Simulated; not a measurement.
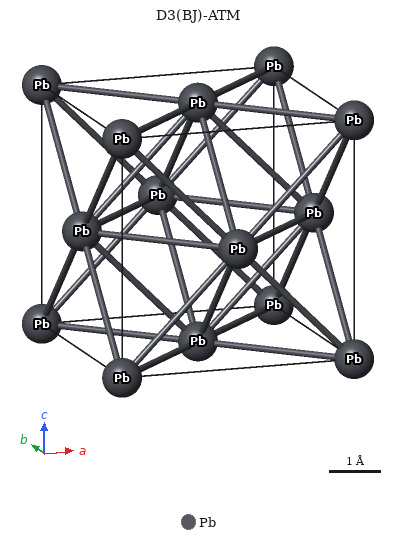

A crystal of Pb (set up in Fm-3m), relaxed (cell and atoms) with several dispersion corrections. The picture shows the result with D3(BJ)-ATM. The picture is a ball-and-stick view of the conventional cell (4 times the calculation's cell), seen slightly off an axis. Lengths and directions refer to the drawn axes.

Computed with an electronic-structure code: PBEsol, built-in PAW. Settings: plane-wave cutoff 420 eV; k-point mesh 9 × 9 × 9; occupations fermi-dirac; smearing width 0.05 eV; no spin polarisation; cell and atoms relaxed; force threshold 0.01 eV/Å.

```tsv
dispersion correction	volume (Å³/atom)	a (Å)
D3(BJ)-ATM	28.636	4.857
D3(BJ)	28.501	4.849
none	?	?
D4	29.156	4.886
```

**Fill in the missing row.**

With none the volume is the largest of the series, above D4 (29.156). The calculation gives 29.937 Å³/atom (a = 4.929 Å). In order of volume: D3(BJ) < D3(BJ)-ATM < D4 < none; the spread is 5.0 %.

Whether another phase lies lower wasn't checked.

Run times: 4 timed runs behind this took 1 to 1.3 s of wall time each, on 2 threads of AMD EPYC 9R45 (Zen 5). Among them: PBEsol+D4 cell relaxation, 1 s; PBEsol cell relaxation, 1.1 s; PBEsol+D3(BJ) cell relaxation, 1.3 s. This isn't a like-for-like benchmark. The hosts were shared with other jobs. The program was a development build.
